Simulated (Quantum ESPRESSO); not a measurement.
**A series of single points on SnSe**

System: SnSe (Fm-3m, 2 atoms in the cell).
Method: Kohn-Sham DFT of a periodic cell, r2SCAN, SG15 PBE 1.2, no spin polarisation (Quantum ESPRESSO 7.5).

The 7 runs differ only in the geometry, by an even scaling of the cell at fixed fractional positions. The structure derives from an entry of the Crystallography Open Database.

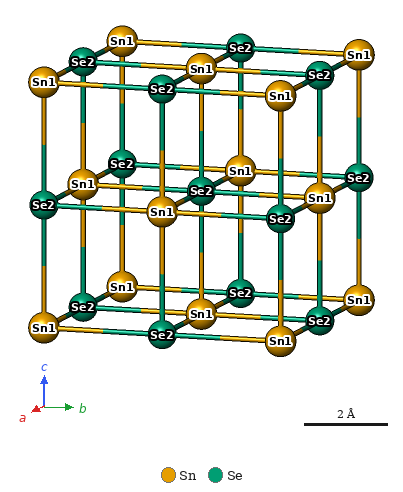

Figure 1. The structure of run 4 (ball-and-stick view of the cell 4 times as large as that of the calculation, set on its symmetry axes, seen slightly off an axis; atoms are numbered from 1 in the order of the input). An atom can appear more than once, as a periodic image.

## Input of run 4
```
&CONTROL
  calculation = 'scf'
  prefix = 'pwscf'
  outdir = './tmp'
  pseudo_dir = './pseudo'
  tstress = .true.
  disk_io = 'nowf'
/
&SYSTEM
  ibrav = 0
  nat = 2
  ntyp = 2
  ecutwfc = 70
  nbnd = 16
  input_dft = 'r2scan'
  occupations = 'smearing'
  smearing = 'fd'
  degauss = 0.00367493
  nosym = .true.
  nr1 = 48
  nr2 = 48
  nr3 = 48
/
&ELECTRONS
  conv_thr = 1d-08
  electron_maxstep = 120
  mixing_beta = 0.5
/
ATOMIC_SPECIES
Sn   118.7100 Sn_ONCV_PBE-1.2.upf
Se    78.9710 Se_ONCV_PBE-1.2.upf
CELL_PARAMETERS angstrom
   0.0000000000    3.0100000000    3.0100000000
   3.0100000000    0.0000000000    3.0100000000
   3.0100000000    3.0100000000    0.0000000000
ATOMIC_POSITIONS crystal
Sn     0.0000000000    0.0000000000    0.0000000000
Se     0.5000000000    0.5000000000    0.5000000000
K_POINTS automatic
6 6 6 0 0 0
```

Command:
```bash
OMP_NUM_THREADS=1 mpirun -n 2 pw.x -nk 2 -in pw.in > pw.out
```

Run 3 differs from it as follows:
```diff
-   0.0000000000    3.0100000000    3.0100000000
-   3.0100000000    0.0000000000    3.0100000000
-   3.0100000000    3.0100000000    0.0000000000
+   0.0000000000    2.9897980490    2.9897980490
+   2.9897980490    0.0000000000    2.9897980490
+   2.9897980490    2.9897980490    0.0000000000
```

## Results, with one run withheld

```tsv
run	volume per atom (Å³)	free energy per atom, from the lowest run given (meV)	pressure (GPa)	gap on the mesh (eV)
1	25.635	6.01	2.42	0.55
2	26.180	0.00	1.10	0.46
3	26.725	?	?	?
4	27.271	0.22	−1.11	0.28
5	27.816	5.55	−2.02	0.19
6	28.362	13.79	−2.83	0.12
7	28.907	24.59	−3.53	0.04
```

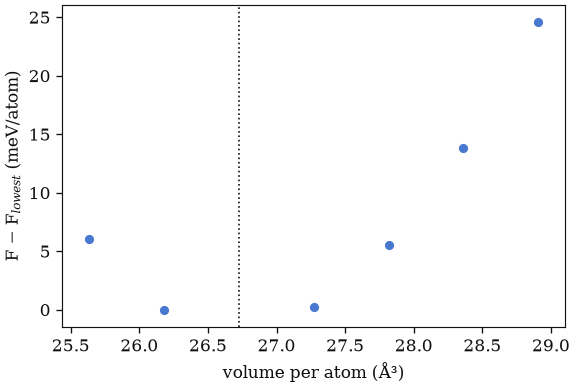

Figure 2. Free energy per atom of the runs given; the dotted line marks run 3.

What should run 3 give?

A cubic polynomial in V^(−2/3) (the Birch–Murnaghan form), fitted to the 6 runs given, misses them by at most 0.01 meV per atom. With x = V^(−2/3) − 0.11024 Å⁻², it reads F = 0.58484 − 2744.8 x + 7.9146e+05 x² + 4.2001e+06 x³ (meV per atom). At run 3 it gives −1.77 meV per atom, and the run itself gives −1.77. The slope of the fit gives a pressure −dF/dV of −0.06 GPa there, and the run prints −0.07 GPa. The fit has its minimum at 26.697 Å³ per atom, where V d²F/dV² gives 54.4 GPa: the bulk modulus at this level, since symmetry fixes the shape and the positions. The gap on the mesh goes, without turning, from 0.55 eV in run 1 to 0.04 eV in run 7; run 3 has 0.36 eV. These are gaps of this functional on this mesh, which can miss the band edges; they aren't the measured gap.

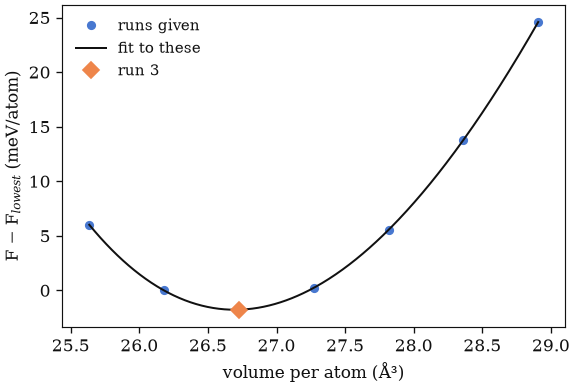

Figure 3. The fit and the withheld run.

## Some lines of the output (run 3)
```
[...]
     number of k points=   112  Fermi-Dirac smearing, width (Ry)=  0.0037
     total energy              =    -138.77065722 Ry
     total energy              =    -138.89103217 Ry
     total energy              =    -138.89645696 Ry
     total energy              =    -138.89816064 Ry
     total energy              =    -138.89820590 Ry
     total energy              =    -138.89820941 Ry
     total energy              =    -138.89820995 Ry
     total energy              =    -138.89820998 Ry
     the Fermi energy is     9.4680 ev
!    total energy              =    -138.89820998 Ry
     The total energy is F=E-TS. E is the sum of the following terms:
     Computing stress (Cartesian axis) and pressure
          total   stress  (Ry/bohr**3)                   (kbar)     P=       -0.69
```

Notes: Further notes kept with the run: potentials made for another functional. Points of doubt noted for this run: potentials made for another functional.

Cost: 7 timed runs behind this (r2SCAN single point; inputs of 2 atoms) needed 3 to 3.1 min of wall time each (median 3.1 min), on 2 MPI ranks of Arm Neoverse V2. The hosts were shared with other jobs, which can slow a run.
